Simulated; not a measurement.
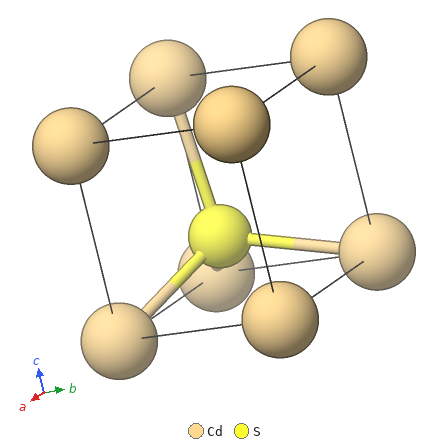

System: CdS, space group F-43m (No. 216). The picture shows the cell.

Input of the run:
```
crystal:
  lattice:
    - [0.0, 2.9633284109, 2.9633284109]
    - [2.9633284109, 0.0, 2.9633284109]
    - [2.9633284109, 2.9633284109, 0.0]
  atoms:
    - { symbol: Cd, position: [0.0, 0.0, 0.0] }
    - { symbol: S, position: [0.25, 0.25, 0.25] }
basis:
  ecutwfc: 420
kpoints:
  mp_grid: { grid: [8, 8, 8] }
hamiltonian:
  xc: pbe
scf:
  occupations: { method: fixed }
output:
  forces: true
  stress: true
  eigenvalues: true
  polarization: {}
elastic:
  mode: relaxed_ion
  stencil: two_point
```

Launched with:
```bash
dft run input.yaml --threads 1 --pin off --max-ram 2560MiB --backend cpu --events-out ev --progress --plain --runs-dir out
```

Computed with an electronic-structure code: proper piezoelectric stress tensor of an insulator from Berry phases at small strains, Voigt columns xx yy zz yz xz xy, Cartesian axes of the cell vectors; plane waves with PAW datasets, Γ-centred k mesh. Level: PBE, no spin polarisation.

- wave cutoff: 420 eV
- k mesh: 8×8×8
- occupations: fixed
- pressure: 0 GPa
- ions: relaxed
- strain amplitude: 0.002

Describe the result: the piezoelectric tensor e in Voigt notation.

The largest components, equal in size at 0.183 C/m², are e14, e25 and e36. Three components exceed 1 % of the largest: e14 = 0.183, e25 = 0.183, e36 = 0.183 C/m².

```csv
,xx,yy,zz,yz,xz,xy
x,0.000,0.000,0.000,0.183,0.000,0.000
y,0.000,0.000,0.000,0.000,0.183,0.000
z,0.000,0.000,0.000,0.000,0.000,0.183
```

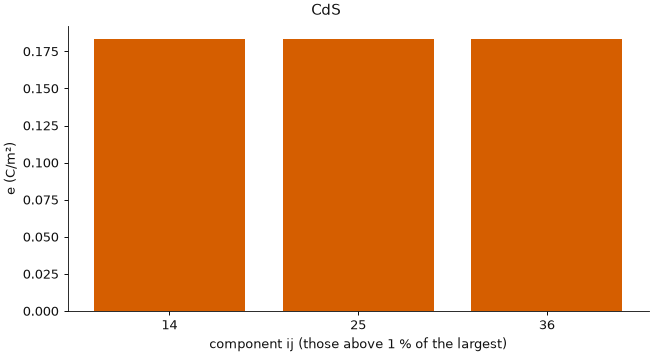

Timing: the PBE elastic-constant run behind this (2 atoms in its input) took 82 s (wall time) on one thread of Intel Xeon Platinum 8488C (Sapphire Rapids), with a peak memory of 0.55 GiB. The host was shared, and the program was a development build.
